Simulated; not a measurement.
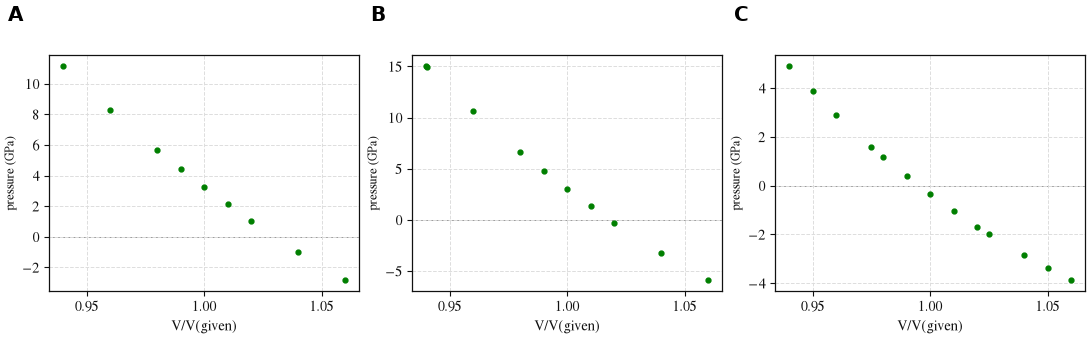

Each panel shows the pressure against V/V(given) for one of these solids: Hf, Fm-3m (No. 225), 21.9 Å³/atom; YN, Fm-3m (No. 225), 14.5 Å³/atom; Zn, P6_3/mmc (No. 194), 15.2 Å³/atom.

Computed with an electronic-structure code: periodic Kohn-Sham DFT of a crystal at fixed atoms, scaled to the stated factor times the given cell; pressure positive in compression, energy less spherical unpolarised free atoms. Level: PBE.

Match the panels to the solids.

A is Hf (pressure from −2.8 GPa to 11.2 GPa); B is YN (pressure from −5.9 GPa to 15.1 GPa); C is Zn (pressure from −3.872 GPa to 4.909 GPa).

For Hf, limits of the calculation: no spin-orbit coupling on heavy atoms.

For YN, limits of the calculation: small gap, it may come from the mesh.

For Zn, limits of the calculation: no gap: field gradients move with the k mesh; the atomic fractions, and in a volume scan the shape, are frozen while scaling, which makes layered, chain and framework solids too stiff.

Timing: 31 timed runs behind this took 3.7 to 19 s of wall time each (median 4.7 s), on one thread of Arm Neoverse V1. Launch command: `dft run input.yaml --threads 1 --pin off --max-ram 3072MiB --backend cpu --events-out ev --progress --plain --runs-dir out`. The hosts were shared, and the program was a development build.
